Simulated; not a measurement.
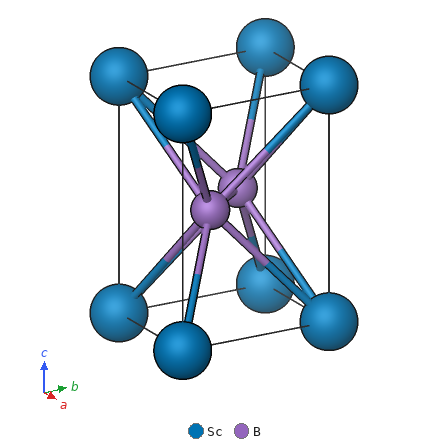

System: ScB₂, space group P6/mmm (No. 191). The picture shows the conventional cell.

Starting cell:
```xyz
3
Lattice="3.1500 0.0000 0.0000 -1.5750 2.7280 0.0000 0.0000 0.0000 3.5200" Properties=species:S:1:pos:R:3 pbc="T T T"
Sc    0.0000    0.0000    0.0000
B     0.0000    1.8187    1.7600
B     1.5750    0.9093    1.7600
```

Method: periodic Kohn-Sham DFT of a crystal at fixed atoms, scaled to the stated factor times the given cell; pressure positive in compression. Level: PBEsol.

method all-electron PAW; relativity scalar; k mesh 12×12×9; occupations Fermi–Dirac; smearing width 0.03 eV; nucleus Gaussian.

V(given) is 10.08 Å³/atom.

What does the calculation give for the pressure and largest field gradient Vzz against V/V(given)? The V/V(given) takes the values 0.96, 0.99, 1.02, 1.06.

The pressure falls from 3.2 GPa at V/V(given) 0.96 to −14.4 GPa at 1.06, and changes sign near 0.98. The largest field gradient Vzz falls from 1.384 1e21 V/m² at V/V(given) 0.96 to 1.328 1e21 V/m² at 1.06.

| V/V(given) | pressure (GPa) | largest field gradient Vzz (1e21 V/m²) |
| --- | --- | --- |
| 0.96 | 3.2 | 1.384 |
| 0.99 | −3.0 | 1.366 |
| 1.02 | −8.3 | 1.349 |
| 1.06 | −14.4 | 1.328 |

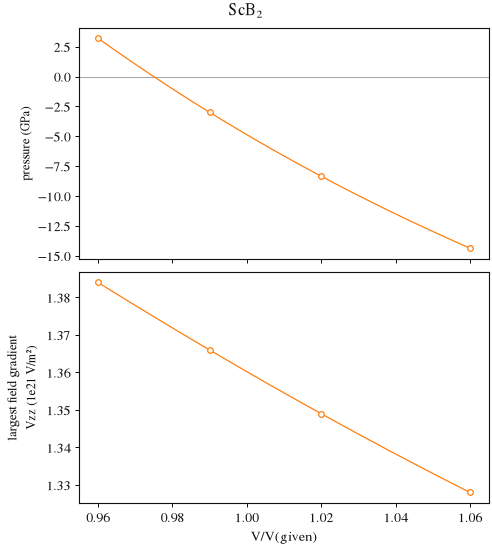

Keep in mind: no gap: field gradients move with the k mesh; shape and atomic fractions are frozen while scaling, which makes layered, chain and framework solids too stiff.

Timing: 4 timed runs behind this (inputs of 3 atoms) took 9.7 to 11 s of wall time each, on one thread of Arm Neoverse V1. Launch command: `dft run input.yaml --threads 1 --pin off --max-ram 4096MiB --backend cpu --events-out ev --progress --plain --runs-dir out`. The hosts were shared, so the times are rough. The program was a development build.
